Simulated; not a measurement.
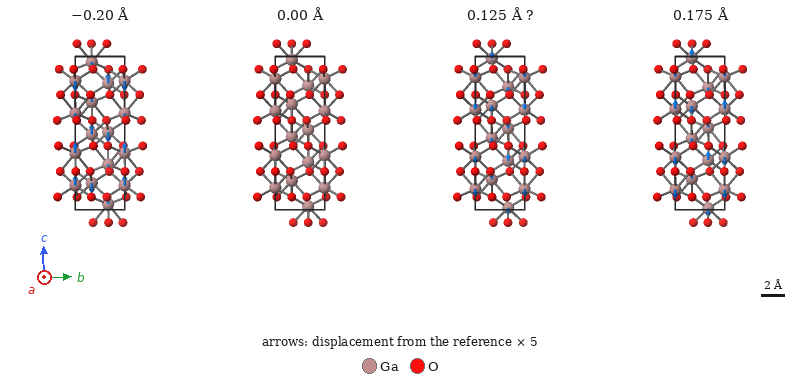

Crystalline Ga2O3 (R-3c): a normal mode at the zone centre is frozen in with the cell fixed, the amplitude being the largest displacement of an atom. A ball-and-stick model of the conventional cell (3 times the calculation's cell), repeated 1 × 1 × 1 with one cell outlined, seen along the a axis. Blue arrows: displacements from the reference. Lengths and directions refer to the drawn axes.

Method: DFT PBE, scalar-relativistic, plane waves, PAW. Settings: plane-wave cutoff 420 eV; k-point mesh 6 × 6 × 6; occupations gaussian; smearing width 0.05 eV; no spin polarisation. Energies (free energies at the smearing named) are counted from the relaxed crystal.

| largest displacement (Å) | E − E(ref) (meV/cell) |
| --- | --- |
| −0.200 | 429 |
| −0.100 | 106 |
| 0.000 | 0 |
| 0.025 | 7 |
| 0.050 | 26 |
| 0.075 | 59 |
| 0.125 | ? |
| 0.150 | 239 |
| 0.175 | 327 |

### Estimate the missing energy from the other rows, and compare with the calculation.

A straight line between the two neighbours gives 179 meV/cell. A cubic through the four nearest rows (0.050, 0.075, 0.150, 0.175) gives, with Lagrange weights, (−0.2000)(26) + (0.5000)(59) + (1.0000)(239) + (−0.3000)(327) = 165 meV/cell. The calculation gives 166 meV/cell, so the cubic is 1 meV/cell too low and the straight line 13 meV/cell too high, as the curve bends upwards here.

The whole profile:

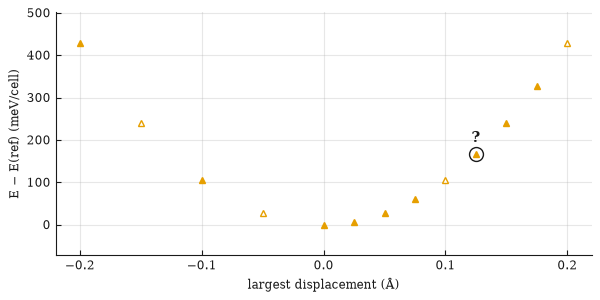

Wall-clock times, where recorded: PBE single point (9 runs, 10 atoms), 6.6 to 9.1 s each; PBE phonon run, 2.5 min. They ran on 2 threads of Arm Neoverse V2 or Intel Xeon Platinum 8259CL (Skylake/Cascade Lake). Launch command: `dft run input.yaml --threads 2 --pin off --max-ram 5120MiB --backend cpu --events-out ev --progress --plain --runs-dir out`. The times give a sense of scale, and aren't a controlled comparison. The hosts were shared, so the times are rough. The program was a development build.
